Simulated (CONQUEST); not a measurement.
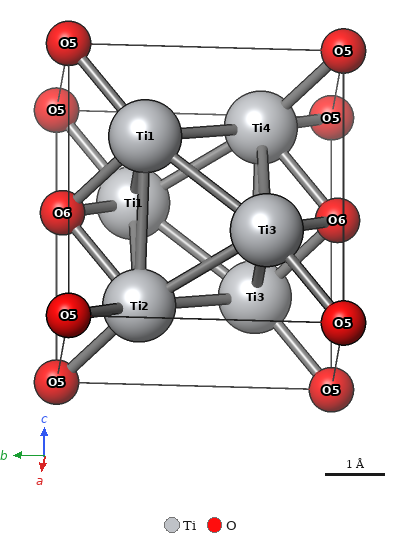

*The structure (ball-and-stick view of the cell of the calculation, seen at an oblique angle; atoms are numbered from 1 in the order of the input).*

**Single-point calculation, with input and output: Ti2O**

System: Ti2O (P-3m1, 6 atoms in the cell).
Method: Kohn-Sham DFT of a periodic cell, OLYP, PseudoDojo NC PBE, no spin polarisation (CONQUEST 1.3).

The structure derives from an entry of the Crystallography Open Database.

**Input**
```
IO.Title Ti2O
IO.Coordinates coords.dat
IO.FractionalAtomicCoords T
IO.Iprint 2
IO.Iprint_init 1
General.NumberOfSpecies 2
General.PseudopotentialType hamann
General.FunctionalType -110131
General.DifferentFunctional T
AtomMove.TypeOfRun static
AtomMove.FullStress T
Grid.GridCutoff 100
DM.SolutionMethod diagon
Diag.MPMesh T
Diag.GammaCentred T
Diag.MPMeshX 8
Diag.MPMeshY 5
Diag.MPMeshZ 5
Diag.kT 0.00367493
minE.SCTolerance 1e-6
SC.MaxIters 100
IO.AtomChargeOutput T
IO.DumpChargeDensity T
IO.DumpTotPot T
%block ChemicalSpeciesLabel
1 47.880 Ti
2 16.000 O
%endblock
```

Hardware: 1 thread of Intel Xeon (Granite Rapids), 64 GiB of memory available, shared host.

Run as:
```bash
Conquest
```

**The program's output**
```
Simulation cell dimensions:     5.5169 a0 x     8.9063 a0 x     9.5555 a0

      Atomic coordinates (a0)
         Atom         X         Y         Z  Species
            1    0.0000    6.4237    6.3703        1
            2    2.7584    6.4237    1.5926        1
            3    0.0000    2.4825    3.1852        1
            4    2.7584    2.4825    7.9629        1
            5    0.0000    0.0000    0.0000        2
            6    2.7584    0.0000    4.7777        2

         Monkhorst-Pack mesh:   8 x   5 x   5 gamma-centred
        This calculation includes non-local pseudopotentials,
         with a maximum core radius of      8.22691935

    Job title: Ti2O
    Job to be run: static calculation

    Ground state search:
      Support functions represented with PAO basis
      1:1 PAO to SF mapping
      Non-spin-polarised electrons
      Solving for the K matrix using diagonalisation
      Using Fermi-Dirac smearing

    Integration grid size:     32 x   48 x   48

    Integration grid spacing:  0.172 a0 x 0.186 a0 x 0.199 a0

    Number of species:  2
    --------------------------------------------------------
    |   #  mass (au)  Charge (e)  SF Rad (a0)  NSF  Label  |
    --------------------------------------------------------
    |   1     47.880      12.000        8.560   16  Ti     |
    |   2     16.000       6.000        5.176    8  O      |
    --------------------------------------------------------
          SCF tolerance:                 0.00000100
          SCF iterations:               100

    LibXC version:  6. 2. 2
    Using the GGA functional Handy & Cohen OPTX 01
    Using the GGA functional Lee, Yang & Parr

           radial cut-off to be used is taken to be max PAO cut-off radius for this species:    8.226919

           greatest ang. mom. for making density from PAOs:  2

           radial cut-off to be used is taken to be max PAO cut-off radius for this species:    4.914330

           greatest ang. mom. for making density from PAOs:  1
    Minimum blocs/proc is     1152. Maximum blocs/proc is     1152
    set_atom_dens: In set_atomic_density, electrons :      60.000000000000
 matrix_size & matrix_size_padH =           80          80

    Screened ion int: energy:    -207.562267533505 Ha

    new_SC_potl: Starting.  Tolerance:  0.10000E-05

    PulayMixSC: Starting Pulay mixing, A_up =  0.500 A_dn =  0.500
    PulayMixSC: Spin non-polarised calculation.
          Harris-Foulkes Energy            :      -271.098250993759621 Ha
          GroundState Energy (E-(1/2)TS)   :      -271.099172983403832 Ha
          Free Energy (E-TS)               :      -271.100094973047987 Ha
          DFT Total Energy                 :      -270.884069901629573 Ha
          Total number of electrons        :        59.999999999999133
    PulayMixSC: Pulay iteration     1 residual:              0.41028E-02
          Harris-Foulkes Energy            :      -271.051664394496925 Ha
          GroundState Energy (E-(1/2)TS)   :      -271.052850551653592 Ha
          Free Energy (E-TS)               :      -271.054036708810258 Ha
          DFT Total Energy                 :      -270.914327030956883 Ha
          Total number of electrons        :        60.000020554155959
    PulayMixSC: Pulay iteration     2 residual:              0.30824E-02
          Harris-Foulkes Energy            :      -271.024154427247879 Ha
          GroundState Energy (E-(1/2)TS)   :      -271.025237912840794 Ha
          Free Energy (E-TS)               :      -271.026321398433709 Ha
          DFT Total Energy                 :      -271.013964123301093 Ha
          Total number of electrons        :        60.000024000888551
    PulayMixSC: Pulay iteration     3 residual:              0.94801E-03
          Harris-Foulkes Energy            :      -271.022133693927572 Ha
          GroundState Energy (E-(1/2)TS)   :      -271.023227110552568 Ha
          Free Energy (E-TS)               :      -271.024320527177622 Ha
          DFT Total Energy                 :      -271.020391669404148 Ha
          Total number of electrons        :        60.000031149317600
    PulayMixSC: Pulay iteration     4 residual:              0.39052E-03
          Harris-Foulkes Energy            :      -271.021801079116415 Ha
          GroundState Energy (E-(1/2)TS)   :      -271.022899858256608 Ha
          Free Energy (E-TS)               :      -271.023998637396744 Ha
          DFT Total Energy                 :      -271.021589680798286 Ha
          Total number of electrons        :        60.000034813885826
    PulayMixSC: Pulay iteration     5 residual:              0.13342E-03
          Harris-Foulkes Energy            :      -271.021759413561881 Ha
          GroundState Energy (E-(1/2)TS)   :      -271.022854644863116 Ha
          Free Energy (E-TS)               :      -271.023949876164352 Ha
          DFT Total Energy                 :      -271.021753188451100 Ha
          Total number of electrons        :        60.000036003213431
    PulayMixSC: Pulay iteration     6 residual:              0.18337E-04
          Harris-Foulkes Energy            :      -271.021757023851137 Ha
          GroundState Energy (E-(1/2)TS)   :      -271.022852847133890 Ha
          Free Energy (E-TS)               :      -271.023948670416587 Ha
          DFT Total Energy                 :      -271.021757001777928 Ha
          Total number of electrons        :        60.000036505079741
    PulayMixSC: Pulay iteration     7 residual:              0.22987E-05
          Harris-Foulkes Energy            :      -271.021755963303178 Ha
          GroundState Energy (E-(1/2)TS)   :      -271.022851791286371 Ha
          Free Energy (E-TS)               :      -271.023947619269507 Ha
          DFT Total Energy                 :      -271.021755963050509 Ha
          Total number of electrons        :        60.000037495506703
    PulayMixSC: Pulay iteration     8 residual:              0.51040E-06
    PulayMixSC: Reached SCF tolerance of  0.51040E-06 after      8 iterations
      | Number of electrons      =        60.000037
      |* band energy as 2Tr[K.H] =       -69.647314718455050 Ha
      |  screened ion-ion energy =      -207.562267533504695 Ha
      |  Ha correction           =         0.747293619764626 Ha
      |  XC correction           =         5.440534472945140 Ha
      | GS Energy as E-(1/2)TS   =      -271.022851791286371 Ha
      | Free Energy as E-TS      =      -271.023947619269507 Ha
      |* Harris-Foulkes energy   =      -271.021755963303178 Ha
      |* DFT total energy        =      -271.021755963050509 Ha
      |  estimated accuracy      =        -0.000000000252669 Ha

    force: Forces on atoms (Ha/a0)
    force:  Atom   X              Y              Z
    force:     1   0.0000000000   0.0218642972  -0.0002996769
    force:     2   0.0000000000   0.0218642973  -0.0002996767
    force:     3  -0.0000000000  -0.0218642964   0.0002996767
    force:     4   0.0000000000  -0.0218642962   0.0002996768
    force:     5  -0.0000000000   0.0000000002  -0.0000000000
    force:     6   0.0000000000   0.0000000001   0.0000000000

    force: Maximum force :        0.02186430(Ha/a0) on atom         2 in y direction
    force: Force Residual:        0.01785380 Ha/a0
    force: Total stress:         -6.70531263     0.00000000     0.00000000 GPa
                             0.00000000   -14.32691266    -0.03718929
                             0.00000000    -0.03718932    -6.84616704
    force: Average pressure:      9.29279744 GPa

    force: Finished force
    get_E_and_F: Change in energy during last step of electronic optimisation:  0.10605E-05

    BIBLIOGRAPHY: Please consider citing the following references in the conquest.bib file

    CONQUEST:         Bowler2002pt, Miyazaki2004, Nakata2020
    Basis:            Bowler2019
    DM:               Bowler:2006xr
    Pseudopotentials: Hamann2013, Bowler2019
    XC references from LibXC:
      C. Lee, W. Yang, and R. G. Parr.,  Phys. Rev. B 37, 785 (1988)

    Warnings written to file Conquest_warnings; please check
```

**File coords.dat**
```
    5.5168664482     0.0000000000     0.0000000000
    0.0000000000     8.9062792254     0.0000000000
    0.0000000000     0.0000000000     9.5554929876
6
  0.0000000000   0.7212600000   0.6666666670 1 T T T
  0.5000000000   0.7212600000   0.1666666670 1 T T T
  0.0000000000   0.2787400000   0.3333333330 1 T T T
  0.5000000000   0.2787400000   0.8333333330 1 T T T
  0.0000000000   0.0000000000   0.0000000000 2 T T T
  0.5000000000   0.0000000000   0.5000000000 2 T T T
```

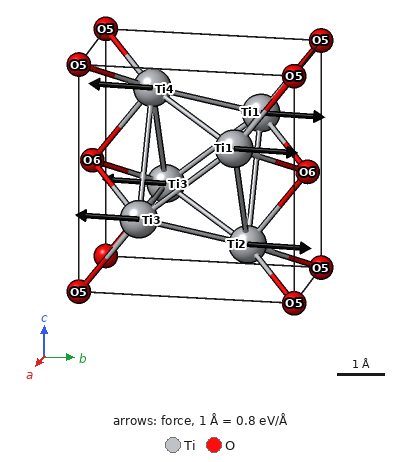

*Forces on the atoms as black arrows (ball-and-stick view of the cell of the calculation, seen slightly off an axis; atoms are numbered from 1 in the order of the input).*

The largest act on all 4 Ti atoms (1.12 eV/Å). The geometry is not a stationary point of this energy.

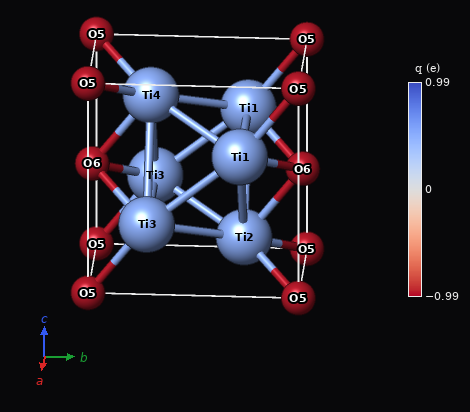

*Mulliken charges, as the colour of each atom (ball-and-stick view of the cell of the calculation, seen at an oblique angle; atoms are numbered from 1 in the order of the input).*

By element: Ti +0.47 and O −0.94 e.

**Results in brief**

| quantity | value |
| --- | --- |
| outcome | converged |
| space group (tolerance 0.01 Å) | P-3m1 (164) |
| electrons treated | 60 |
| free energy | −7374.9373 eV |
| Fermi energy | −7.465 eV |
| gap on the k-point mesh | none (metallic) |
| pressure | 9.29 GPa |
| largest force (length of the vector) | 1.124 eV/Å |
| wall time | 1.7 min |
| peak memory | 1.1 GiB |

**Remarks**

Further notes kept with the run: read_and_write: Functional in input file differs to pseudopotential but proceeding: -110131 101. Points of doubt noted for this run: potential of other functional; small atomic basis.
